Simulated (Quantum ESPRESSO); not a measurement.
System: MgS (space group F-43m).

Calculation (Quantum ESPRESSO 7.5): plane-wave DFT, no spin polarisation; energies at scaled volumes of the given cell, shape and fractions fixed, counted from the fit's minimum, third-order Birch-Murnaghan fit. All runs: no spin polarisation.

```
       setting        value
   occupations  Fermi–Dirac
smearing width      0.05 eV
```

Settings that differ: LDA: density cutoff 4900 eV, wave cutoff 612 eV, k mesh 8×8×8, potentials GBRV-1.5-LDA; PBEsol: density cutoff 4900 eV, wave cutoff 612 eV, k mesh 8×8×8, potentials GBRV-1.5-PBEsol; r2SCAN: density cutoff 3810 eV, wave cutoff 952 eV, k mesh 6×6×6, potentials SG15-PBE-1.2.

Describe the result: the pressure against volume, with one curve for each functional. The cases: LDA; PBEsol; r2SCAN.

The fitted equilibrium volumes, smallest first, are LDA 21.882, PBEsol 22.545, r2SCAN 22.909 Å³/atom. The fitted bulk moduli, smallest first, are PBEsol 57.7, r2SCAN 59.2, LDA 61.7 GPa. For LDA, the pressure falls from 1.45 GPa at volume 21.38 Å³/atom to −4.94 GPa at 24.10 Å³/atom, and changes sign near 21.86 Å³/atom. For PBEsol, the pressure falls from 3.37 GPa at volume 21.38 Å³/atom to −3.42 GPa at 24.10 Å³/atom, and changes sign near 22.53 Å³/atom. For r2SCAN, the pressure falls from 4.47 GPa at volume 21.38 Å³/atom to −2.94 GPa at 24.10 Å³/atom, and changes sign near 22.82 Å³/atom.

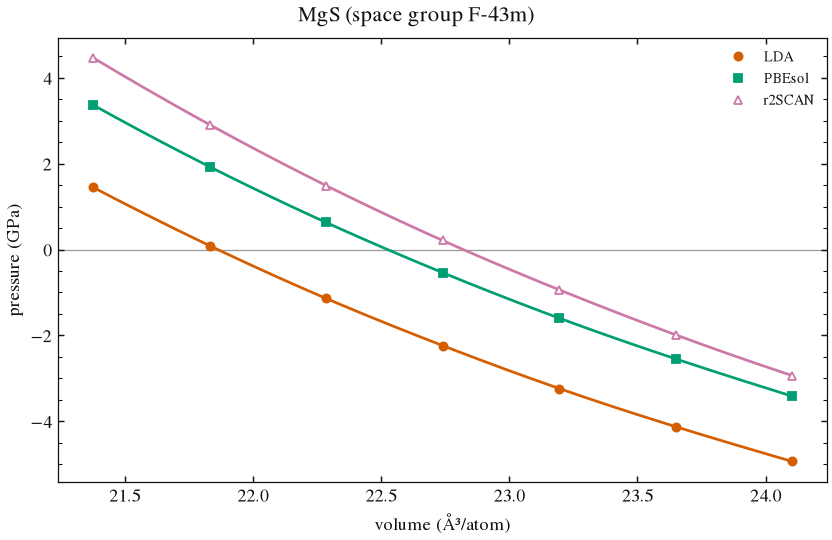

Keep in mind: potentials made for another functional (r2SCAN).

Wall time of the runs with 2 atoms in the input: PBEsol single point (7 runs), 12 to 17 s each; LDA single point (7 runs), 11 to 20 s each; PBEsol equation of state, 1.8 min; LDA equation of state, 1.9 min; r2SCAN single point (7 runs), 3.7 to 4.5 min each; r2SCAN equation of state, 29 min. They ran on 2 MPI ranks of Intel Xeon Platinum 8175M (Skylake/Cascade Lake). The times give a sense of scale, and aren't a controlled comparison. The hosts were shared with other jobs, which can slow a run.
